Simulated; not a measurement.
TaN

Input

```
crystal:
  lattice:
    - [2.8120395214, 0.0, 0.0]
    - [-1.4060197607, 2.435297662, 0.0]
    - [0.0, 0.0, 5.8600190937]
  atoms:
    - { symbol: Ta, position: [-0.032777459, 0.0, 0.0] }
    - { symbol: Ta, position: [0.032777459, 0.0, 0.5] }
    - { symbol: "N", position: [0.3333333333, 0.6666666667, 0.25] }
    - { symbol: "N", position: [0.6666666667, 0.3333333333, 0.75] }
basis:
  ecutwfc: 520.0
kpoints:
  mp_grid: { grid: [15, 15, 8] }
hamiltonian:
  xc: pbesol
  pseudopotentials: { kind: paw, paw: { folder: soft_1 } }
scf:
  occupations: { method: gaussian, width: 0.15 }
output:
  forces: true
  stress: true
  eigenvalues: true
  write_density: true
  write_potential: true
  elf: true
  volumetric_format: npy
```

Command:

```sh
dft run input.yaml --threads 2 --pin off --max-ram 4096MiB --backend cpu --events-out ev --progress --plain --runs-dir out
```

Below, planes, directions and counts refer to the conventional cell (a = 2.81 Å, b = 4.87 Å, c = 5.86 Å, α = 90.00°, β = 90.00°, γ = 90.00°).

Space group C222₁; a point of a scan over the structure, not its minimum; changed on purpose from its base cell (mode 4 frozen in at -0.095 Å, equal normal strain along x and y -0.0267); not relaxed (largest force 1.5 eV/Å); computed pressure about 22 GPa in this cell; PAW files of the earlier set (soft_1).

The calculation used DFT PBEsol, scalar-relativistic, plane waves, PAW.

The density is the valence pseudo-density of a PAW calculation; it isn't the true density close to the nuclei.

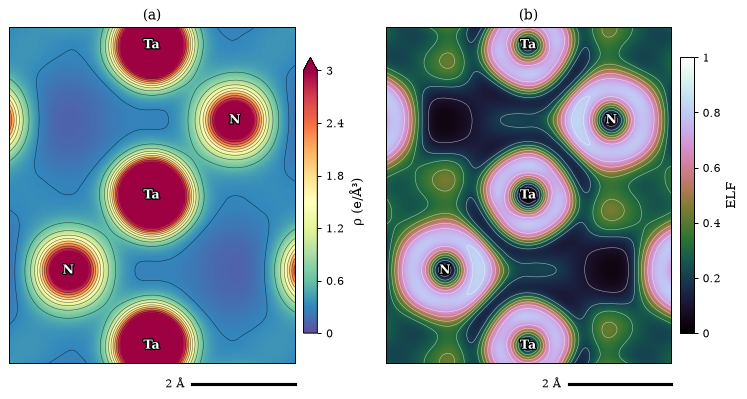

Figure 1. (a) valence pseudo-density; (b) electron localisation function on the (100) plane of the conventional cell.

What do the fields say about this system?

Answer.
- The section cuts through Ta and N sites.
- Ta–N (2.19 Å): ρ at the midpoint is about 0.58 e/Å³; the ELF peaks at about 0.80 in the valence shell of N, 0.7 Å from its nucleus, and is about 0.15 at the midpoint; no shared electron pair shows on this line.
- Ta–Ta (2.94 Å): the density is about 0.27 e/Å³ at the midpoint; the ELF is about 0.20 at the midpoint; no localised pair shows between them.
- Between the atoms the lowest density in this plane is 0.11 e/Å³.
- The features right at Ta lie inside the PAW spheres, where the map follows smoothed inner orbitals and isn't to be read closely.

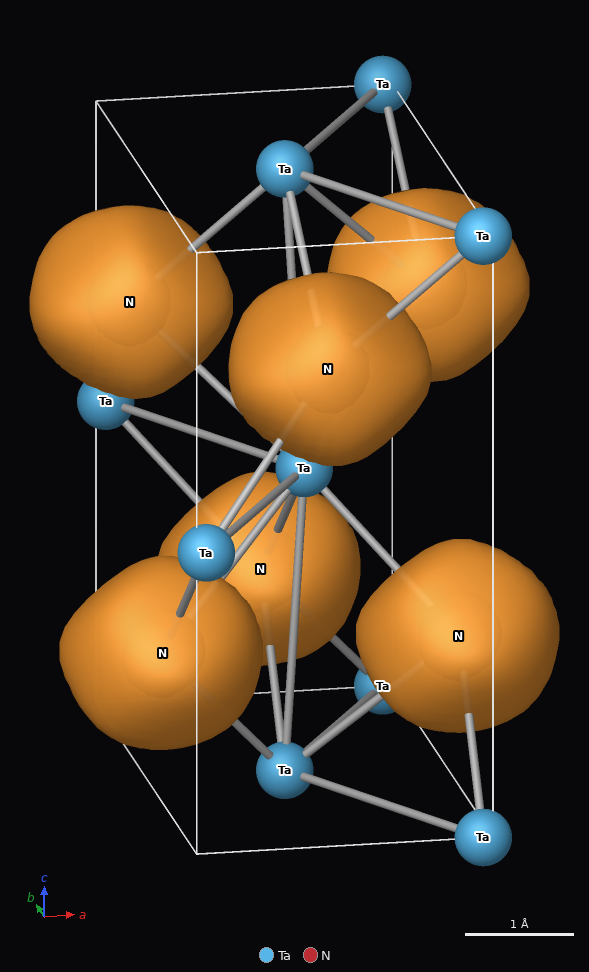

Figure 2. Isosurface of the electron localisation function at 0.6 (orange), seen at an oblique angle. Core shells and regions of very low density are left out. Sticks mark near contacts.

Describe the localisation domains.

Answer. The ELF exceeds this value in four regions wrapped around N (the valence shell of each), counted in one cell of 8 atoms. Regions shared between cells count once. Profiles from the grid: Ta–N (2.13 Å): the ELF peaks at about 0.80 in the valence shell of N, 0.6 Å from its nucleus, and is about 0.20 at the midpoint: no localised pair shows between them. Ta–Ta (2.81 Å): the ELF is about 0.25 at the midpoint: no shared electron pair shows on this line.

Does the calculation give a band gap?

Answer. It has no gap at the Fermi level in this calculation; for some compounds with open d or f shells that is a failure of the functional, or of the magnetic order tried, and not a property.

Timing: the PBEsol single point behind this (4 atoms in its input) needed 42 s of wall time on 2 threads of Arm Neoverse N1, with a peak memory of 0.6 GiB. The host was shared, so the time is rough. The program was a development build.
